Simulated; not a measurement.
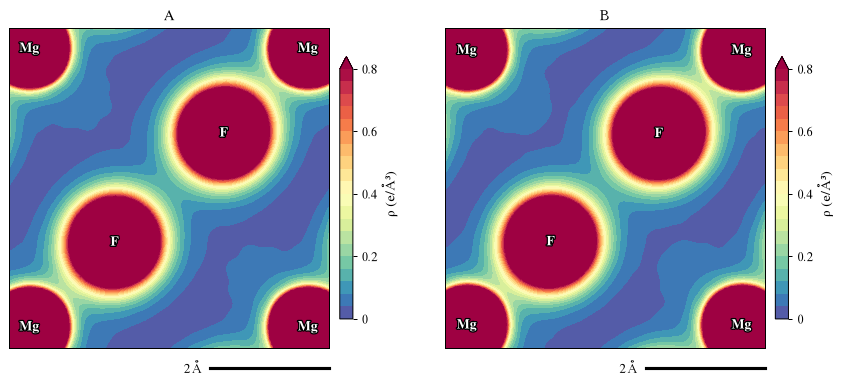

MgF₂. The valence pseudo-density of two cells that differ in size, on the (001) plane of each (indices in the axes of the calculation cell), at one length scale and on one colour scale: A has 11.3 Å³ an atom and B 10.9.

Space group P4₂/mnm.

Theory: DFT PBEsol, scalar-relativistic, plane waves, PAW.

The density is the valence pseudo-density of a PAW calculation; it isn't the true density close to the nuclei.

The larger cell:

```
CELL_PARAMETERS angstrom
4.68867 0.00000 0.00000
0.00000 4.68867 0.00000
0.00000 0.00000 3.08730
ATOMIC_POSITIONS crystal
Mg 0.00000 0.00000 0.00000
Mg 0.50000 0.50000 0.50000
F 0.30403 0.30403 0.00000
F 0.19597 0.80403 0.50000
F 0.69597 0.69597 0.00000
F 0.80403 0.19597 0.50000
```

The smaller cell: a = 4.625 Å, b = 4.625 Å, c = 3.052 Å, α = 90.00°, β = 90.00°, γ = 90.00°.

> What changes from the larger cell to the smaller?

From the larger cell to the smaller, the shortest Mg–F contact goes from 2.02 to 1.98 Å, and the density at its midpoint from 0.33 to 0.36 e/Å³; the pressure goes from −2.7 to 0.9 GPa; the Kohn–Sham gap goes from 6.7 eV to 7.0 eV.

Wall-clock times with 6 atoms in the input: PBEsol fixed-volume relaxation, 5.6 s on 2 threads of Intel Xeon 6975P-C (Granite Rapids); PBEsol relaxation, 9.8 s on one thread of Arm Neoverse V2. The times give a sense of scale, and aren't a controlled comparison. The hosts were shared, so the times are rough. The program was a development build.
